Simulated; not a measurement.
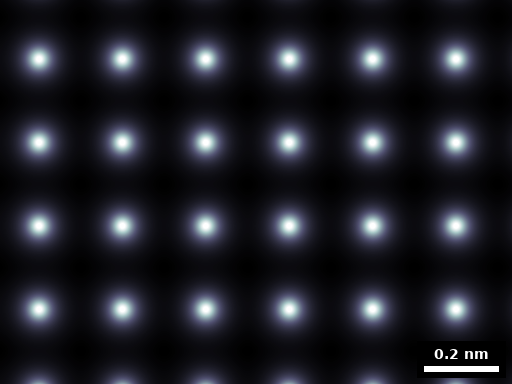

Projected-potential map of Ag. Computed as the sum of neutral-atom potentials (tabulated electron scattering factors, B = 0.3 Å²) projected along the beam and smoothed by 0.25 Å; brighter is more positive. The display is stretched by a gamma of 0.7; percentages refer to the linear signal.

Q: Give the net of the columns and its spacings.

A: The pattern repeats on a square net with a repeat of 2.3 Å.

Q: Which plane group does this projection have?

A: p4mm: fourfold points with mirror lines through them along the axes and the diagonals.

Q: How many columns does the smallest repeating cell hold, and how many levels of brightness?

A: 1 column in the primitive cell of 5.2 Å², all of one brightness.

The crystal is Ag (Im-3m, No. 229) seen along [001]. Structure used: coordinates from a relaxation with DFT PBEsol, scalar-relativistic, plane waves, PAW.

The PBEsol cell relaxation behind this took 13 s (wall time) on one thread (processor not recorded). The program was a development build.
